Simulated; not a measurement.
Input

```
crystal:
  lattice:
    - [3.55801933, 0.0, 0.0]
    - [0.0, 3.55801933, 0.0]
    - [0.0, 0.0, 5.17186121]
  atoms:
    - { symbol: Hf, position: [0.5, 0.5, 0.5] }
    - { symbol: Hf, position: [0.0, 0.0, 0.0] }
    - { symbol: O, position: [0.0, 0.5, 0.69720788] }
    - { symbol: O, position: [0.5, 0.0, 0.80279212] }
    - { symbol: O, position: [0.5, 0.0, 0.30279212] }
    - { symbol: O, position: [0.0, 0.5, 0.19720788] }
basis:
  ecutwfc: 500
kpoints:
  mp_grid: { grid: [6, 6, 6] }
hamiltonian:
  xc: r2scan
scf:
  occupations: { method: gaussian, width: 0.02 }
output:
  forces: true
  stress: true
  eigenvalues: true
  write_density: true
  write_potential: true
  elf: true
  volumetric_format: npy
relax:
  adjacent_minimum: "off"
  f_tol: 0.01
  max_steps: 40
```

Run with:

```sh
dft run input.yaml --threads 1 --pin off --max-ram 2560MiB --backend cpu --events-out ev --progress --plain --runs-dir out
```

Below, planes, directions and counts refer to the conventional cell (a = 3.56 Å, b = 3.56 Å, c = 5.17 Å, α = 90.00°, β = 90.00°, γ = 90.00°).

The fields are those of the run's last geometry, not of the input's.

Space group P4₂/nmc; a cell that goes back to a database of computed crystals (as listed there, or changed since), not necessarily the ambient phase; computed pressure about 4 GPa in this cell.

These are results of DFT r2SCAN, scalar-relativistic, plane waves, PAW, not measurements.

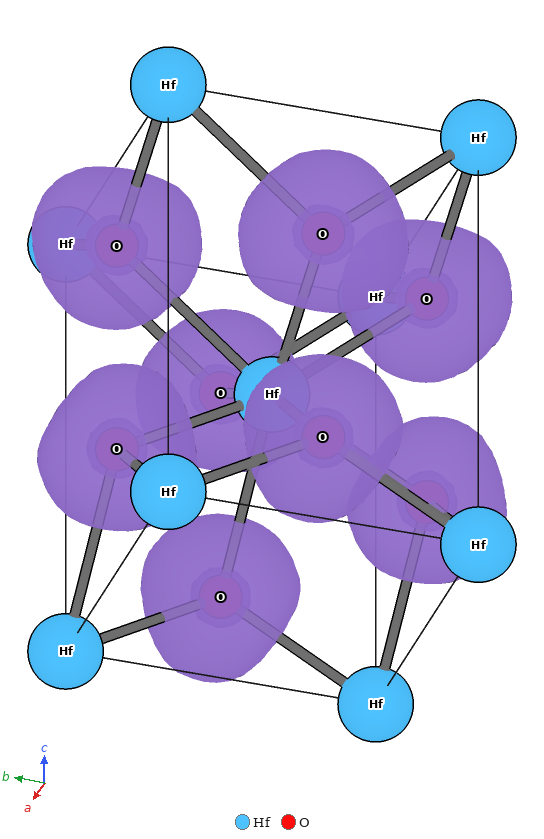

HfO2. Isosurface of the ELF at 0.65 (purple), seen at an oblique angle. Core shells and regions of very low density are left out. Sticks mark near contacts.

In a PAW calculation such maps are meaningful between the atoms, not at the nuclei.

Where are the electrons localised?

Answer. The surface consists of four regions wrapped around O (the valence shell of each), counted in one cell of 6 atoms. Any copies at cell faces, edges or corners count once. Along the contacts the grid gives the following. Hf–O (2.06 Å): the ELF peaks at about 0.85 in the valence shell of O, 0.6 Å from its nucleus, and drops to about 0.20 between the two atoms: no localised pair shows between them. Hf–O (2.36 Å): the ELF peaks at about 0.85 in the valence shell of O, 0.6 Å from its nucleus, and drops to about 0.10 between the two atoms: no localised pair shows between them.

The r2SCAN relaxation behind this (6 atoms in its input) took 34 s of wall time on one thread of Intel Xeon Platinum 8488C (Sapphire Rapids), with a peak memory of 0.67 GiB. The host was shared, and the program was a development build.
